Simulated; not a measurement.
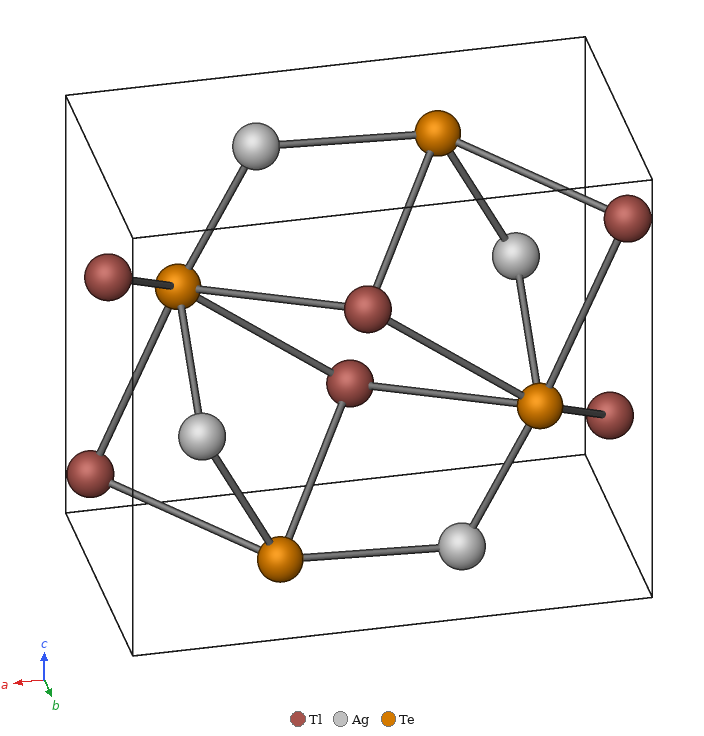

A ball-and-stick picture of a crystal structure, seen from a general direction. Thin lines show the conventional unit cell, with boundary atoms drawn in all their periodic places.

> What is the chemical formula?

TlAgTe. The cell holds 4 Tl, 4 Ag, 4 Te, counting shared atoms by their share.

> State the lattice type.

Primitive orthorhombic.

> State the space group and its number.

Pnma (No. 62), with Tl on 4c, Ag on 4c and Te on 4c.

The model was built from a structure listed in the Materials Project. Atoms and cell were optimised with DFT, r2SCAN+rVV10, plane waves, PAW.

The r2SCAN+rVV10 relaxation behind this (12 atoms in its input) took 4 min on 4 threads of Arm Neoverse V2, with a peak memory of 2.7 GiB. The host was shared, so the time is rough. The program was a development build.
